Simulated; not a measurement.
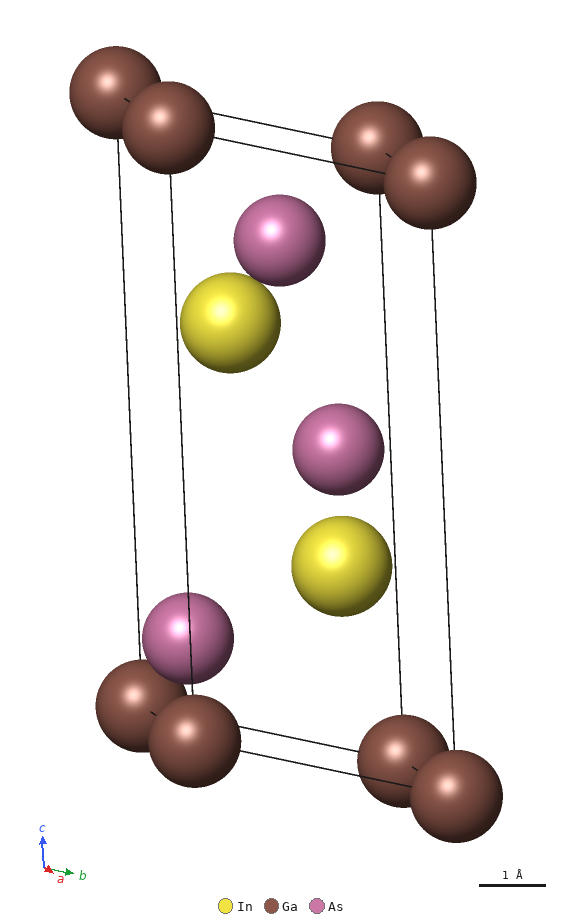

Spheres-only model, viewed slightly off an axis. The wireframe shows the cell (the run's own, in a reduced setting).

```xyz
6
Lattice="0.0000 -4.2065 0.0000 4.2065 0.0000 0.0000 -2.1032 2.1032 8.9910" Properties=species:S:1:pos:R:3 pbc="T T T"
In    0.0000    0.0000    6.0639
In    2.1032   -2.1032    2.9271
Ga    0.0000    0.0000    0.0000
As    2.1032    0.0000    4.4955
As    0.0000   -2.1032    1.3472
As    0.0000   -2.1032    7.6438
```

Computational set-up: DFT r2SCAN, scalar-relativistic, plane waves, PAW, a kinetic-energy cutoff of 500 eV, k-points about 0.18 Å⁻¹ apart, Gaussian smearing of 0.01 eV, no spin polarisation.

**Give the Bader charge of each element.**

In +0.83 e; Ga +0.77 e; As -0.85 to -0.79 e.

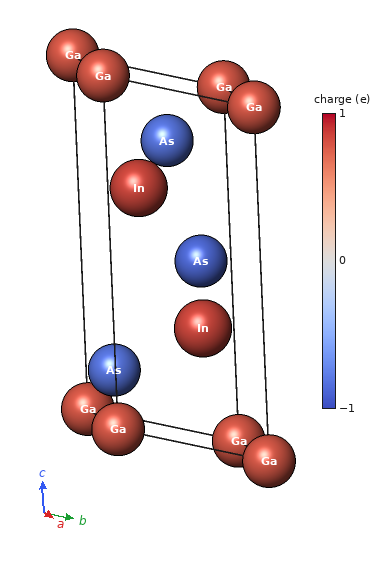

The atoms coloured by those charges.

The structure was taken from a structure listed in the Materials Project. Earlier steps of the study may have refined or changed the cell and positions. An electronic-structure calculation with the program was run on it.

Run time: the r2SCAN single point behind this (6 atoms in its input) took 7.9 min of wall time on one thread of Intel Xeon 6975P-C (Granite Rapids), with a peak memory of 2 GiB. The host was shared with other jobs. The program was a development build.
